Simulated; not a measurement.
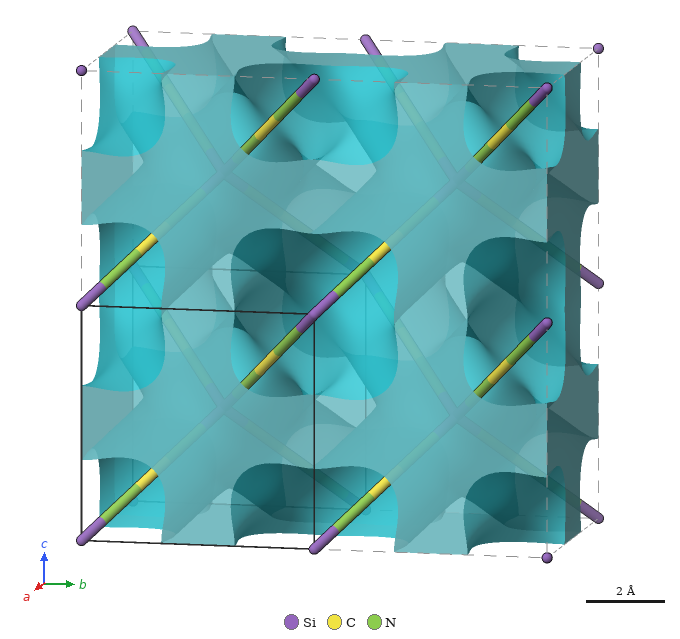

Crystal voids of SiC2N4 (Pn-3m): the teal surface encloses the regions where the procrystal electron density, the sum of the densities of spherically averaged neutral Hartree-Fock atoms, is below 0.007 e/bohr³ (1×2×2 cells, view slightly off an axis). No self-consistent density enters. Pale faces close the region where the drawn box cuts it. The usual level for crystal voids is 0.002 e/bohr³; a higher level takes in more of the interstitial space.

The cell is taken from a calculation's input that goes back to an entry of the Crystallography Open Database (an earlier step may have relaxed or displaced it).

```cif
data_structure
_symmetry_space_group_name_H-M 'P 1'
_symmetry_Int_Tables_number 1
_cell_length_a 6.1885
_cell_length_b 6.1885
_cell_length_c 6.1885
_cell_angle_alpha 90.000
_cell_angle_beta 90.000
_cell_angle_gamma 90.000
_cell_volume 237.00
loop_
_atom_site_label
_atom_site_type_symbol
_atom_site_fract_x
_atom_site_fract_y
_atom_site_fract_z
_atom_site_occupancy
Si1 Si 0.00000 0.00000 0.00000 1
Si2 Si 0.50000 0.50000 0.50000 1
C1 C 0.75000 0.75000 0.75000 1
C2 C 0.75000 0.25000 0.25000 1
C3 C 0.25000 0.25000 0.75000 1
C4 C 0.25000 0.75000 0.25000 1
N1 N 0.85300 0.85300 0.85300 1
N2 N 0.64700 0.35300 0.35300 1
N3 N 0.14700 0.14700 0.85300 1
N4 N 0.35300 0.64700 0.35300 1
N5 N 0.85300 0.14700 0.14700 1
N6 N 0.64700 0.64700 0.64700 1
N7 N 0.14700 0.85300 0.14700 1
N8 N 0.35300 0.35300 0.64700 1
```

What share of the cell is void by this measure?

The voids take about 44 % of the cell (100 Å³ of 237.0 Å³) and are bounded by about 140 Å² of surface per cell.

What shape does the empty space take in three dimensions?

Where they connect, they form a three-dimensional network.

How low does the density fall, and where?

To about 0.0016 e/bohr³ near 0.00, 0.00, 0.50 (fractional), 2.5 Å from the nearest nucleus.

At what density do the voids first join through the crystal?

At about 0.0021 e/bohr³, as a three-dimensional network.

The PBE single point behind this (14 atoms in its input) took 2.9 s of wall time on 2 threads (processor not recorded). Launch command: `dft run input.yaml --threads 2 --pin off --max-ram 2662MiB --backend cpu --events-out ev --progress --plain --runs-dir out`. The program was a development build.
